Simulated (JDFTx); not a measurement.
## Sc: 7 runs along one coordinate

System: Sc (Fm-3m, 1 atom in the cell).
Method: Kohn-Sham DFT of a periodic cell, PBE, PseudoDojo-SR-PBE-0.5-standard, no spin polarisation (JDFTx 1.7.0 (patched build)).

The 7 runs differ only in the geometry, by an even scaling of the cell at fixed fractional positions. The structure derives from an entry of the Crystallography Open Database.

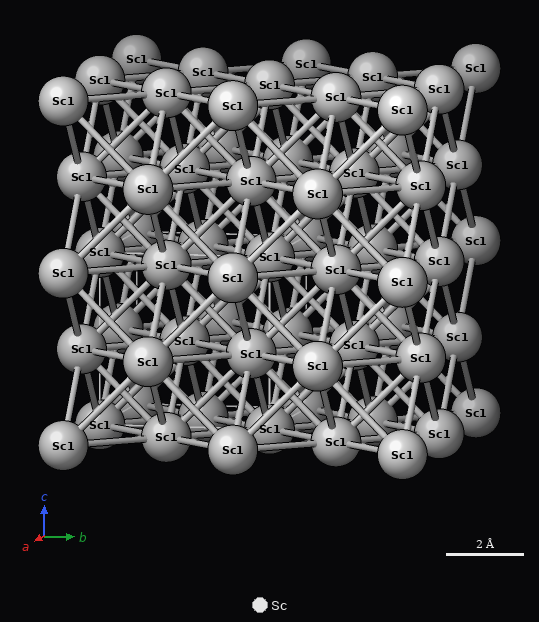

Figure 1. The structure of run 4 (ball-and-stick view of the cell 4 times as large as that of the calculation, set on its symmetry axes, repeated 2 × 2 × 2, seen slightly off an axis; atoms are numbered from 1 in the order of the input).

## Input of run 4
```
lattice \
    0.0000000000     4.2707810417     4.2707810417 \
    4.2707810417     0.0000000000     4.2707810417 \
    4.2707810417     4.2707810417     0.0000000000
coords-type Lattice
ion Sc     0.0000000000     0.0000000000     0.0000000000 1

ion-species pseudo/Sc.upf
elec-cutoff 39
elec-ex-corr gga-PBE
kpoint-folding 10 10 10
elec-smearing Fermi 0.0018374661
elec-n-bands 11
electronic-SCF nIterations 100 energyDiffThreshold 1e-08
electronic-minimize nIterations 30 energyDiffThreshold 1e-7
forces-output-coords Cartesian

dump-name run.$VAR
dump End Ecomponents EigStats BandEigs Kpoints Forces Stress
```

Command:
```bash
jdftx -c 1 -i Sc.in -o Sc.out
```

Lattice vectors (Å) and fractional positions of run 4:
```
   0.000000    2.260000    2.260000
   2.260000    0.000000    2.260000
   2.260000    2.260000    0.000000
Sc  0.000000  0.000000  0.000000
```

Run 5 differs from it as follows:
```diff
-    0.0000000000     4.2707810417     4.2707810417 \
-    4.2707810417     0.0000000000     4.2707810417 \
-    4.2707810417     4.2707810417     0.0000000000
+    0.0000000000     4.2990651841     4.2990651841 \
+    4.2990651841     0.0000000000     4.2990651841 \
+    4.2990651841     4.2990651841     0.0000000000
```

## Results, with one run withheld

```tsv
run	volume per atom (Å³)	free energy per atom, from the lowest run given (meV)	pressure (GPa)
1	21.701	69.00	8.09
2	22.163	47.84	6.55
3	22.625	30.95	5.13
4	23.086	18.01	3.79
5	23.548	?	?
6	24.010	2.81	1.46
7	24.472	0.00	0.43
```

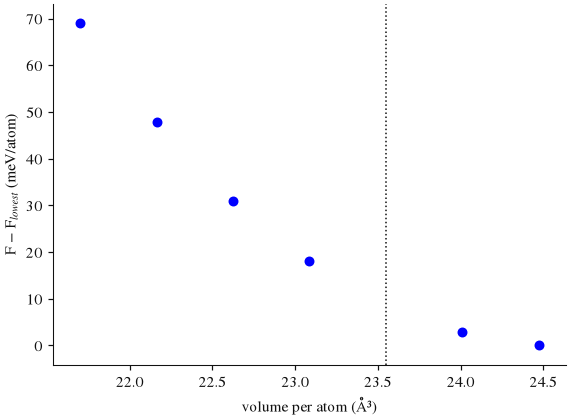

Figure 2. Free energy per atom of the runs given; the dotted line marks run 5.

What should run 5 give?

A cubic polynomial in V^(−2/3) (the Birch–Murnaghan form), fitted to the 6 runs given, misses them by at most 0.01 meV per atom. With x = V^(−2/3) − 0.12374 Å⁻², it reads F = 20.819 + 7217.5 x + 6.0303e+05 x² − 2.3569e+06 x³ (meV per atom). At run 5 it gives 8.72 meV per atom, and the run itself gives 8.73. The slope of the fit gives a pressure −dF/dV of 2.62 GPa there, and the run prints 2.58 GPa. The fit has no minimum inside this range.

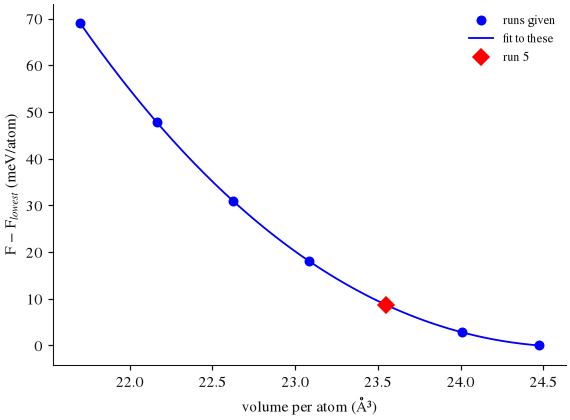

Figure 3. The fit and the withheld run.

## Some lines of the output (run 5)
```
[...]
unit cell volume = 158.91
     Etot =      -46.7722403996508973
        F =      -46.7728469396961870
	HOMO-LUMO gap: +0.001880
	Optical gap  : +0.013640 at state 45 ( [ +0.200000 +0.400000 -0.300000 ] spin 0 )
```

Timing: 7 timed runs behind this (PBE equation of state) took 34 to 40 s of wall time each (median 35 s), on one thread of Arm Neoverse V1. The hosts were shared with other jobs, which can slow a run.
